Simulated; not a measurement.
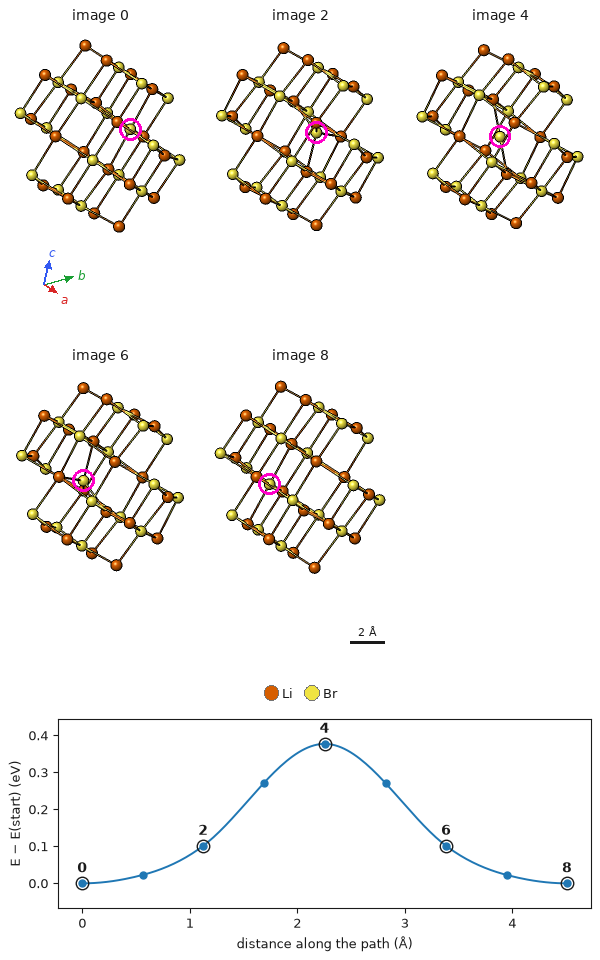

NEB run on a defect cell of composition Li8Br7 (cell charge +1) with a Br vacancy (15 atoms in the cell). Images are numbered from 0 (start) to 8 (end). The picture is a ball-and-stick view of the atoms within 5.5 Å of the middle of the path, seen slightly off an axis. The moving atom is ringed, with any periodic copies. Bonds to atoms that aren't drawn are left out.

Method: DFT PBE, scalar-relativistic, plane waves, PAW.

Input file:
```yaml
crystal:
  lattice:
    - [0.0, 5.5105498438, -5.5105498438]
    - [5.5105498438, 5.5105498438, 0.0]
    - [5.5105498438, 0.0, -5.5105498438]
  atoms:
    - { symbol: Li, position: [-0.0184049024, 0.0184049024, 0.5184049024] }
    - { symbol: Li, position: [-0.0184049024, 0.4815950976, 0.5184049024] }
    - { symbol: Li, position: [0.5, 0.0, 0.5] }
    - { symbol: Li, position: [0.5184049024, 0.4815950976, 0.5184049024] }
    - { symbol: Li, position: [-0.0184049024, 0.0184049024, 0.9815950976] }
    - { symbol: Li, position: [0.0, 0.5, 1.0] }
    - { symbol: Li, position: [0.5184049024, 0.0184049024, 0.9815950976] }
    - { symbol: Li, position: [0.5184049024, 0.4815950976, 0.9815950976] }
    - { symbol: Br, position: [0.25, 0.25, 0.25] }
    - { symbol: Br, position: [0.75, 0.75, 0.25] }
    - { symbol: Br, position: [0.75, 0.25, 0.25] }
    - { symbol: Br, position: [0.25, 0.75, 0.75] }
    - { symbol: Br, position: [0.25, 0.25, 0.75] }
    - { symbol: Br, position: [0.75, 0.75, 0.75] }
    - { symbol: Br, position: [0.75, 0.25, 0.75] }
total_charge: 1
basis:
  ecutwfc: 420
kpoints:
  mp_grid: { grid: [4, 4, 4] }
hamiltonian:
  xc: pbe
scf:
  occupations: { method: gaussian, width: 0.05 }
output:
  forces: true
neb:
  images: 7
  f_tol: 0.05
  max_iterations: 60
  order_check: false
  final_atoms:
    - { symbol: Li, position: [-0.0184049077, -0.0184049077, 0.5184049077] }
    - { symbol: Li, position: [-0.0184049077, 0.5184049077, 0.5184049077] }
    - { symbol: Li, position: [0.5184049077, -0.0184049077, 0.5184049077] }
    - { symbol: Li, position: [0.5, 0.5, 0.5] }
    - { symbol: Li, position: [0.0, 0.0, 1.0] }
    - { symbol: Li, position: [-0.0184049077, 0.5184049077, 0.9815950923] }
    - { symbol: Li, position: [0.5184049077, -0.0184049077, 0.9815950923] }
    - { symbol: Li, position: [0.5184049077, 0.5184049077, 0.9815950923] }
    - { symbol: Br, position: [0.25, -0.25, 0.25] }
    - { symbol: Br, position: [0.75, 0.75, 0.25] }
    - { symbol: Br, position: [0.75, 0.25, 0.25] }
    - { symbol: Br, position: [0.25, 0.75, 0.75] }
    - { symbol: Br, position: [0.25, 0.25, 0.75] }
    - { symbol: Br, position: [0.75, 0.75, 0.75] }
    - { symbol: Br, position: [0.75, 0.25, 0.75] }
  climbing: immediate
```

Command:
```bash
dft run input.yaml --threads 4 --pin off --max-ram 9216MiB --backend cpu --events-out ev --progress --plain --runs-dir out
```

> Read off the barrier and say what moves.

The barrier is about 0.38 eV in both directions, with image 4 at the top; the ends have the same energy. It is a vacancy jump: a nearby atom moves into the empty site and leaves its own site empty. A Br atom travels furthest, 3.90 Å from end to end, along −b, on a straight line. At the highest image its nearest neighbour (Li) is 2.35 Å away, against 2.76 Å at the start, and the surrounding atoms stand up to 0.34 Å off the mean of their end positions. The band converged in 6 iterations, with a climbing image at the top.

Limits of the set-up: the periodic images lie only 7.8 Å apart, so the values are limited by the cell's size; the cell is charged, on a uniform background, and energies carry no finite-size correction.

Timing: the PBE path search behind this (15 atoms in its input) took 8.5 min of wall time on 4 threads of Arm Neoverse V2, with a peak memory of 3.1 GiB. The host was shared with other jobs. The program was a development build.
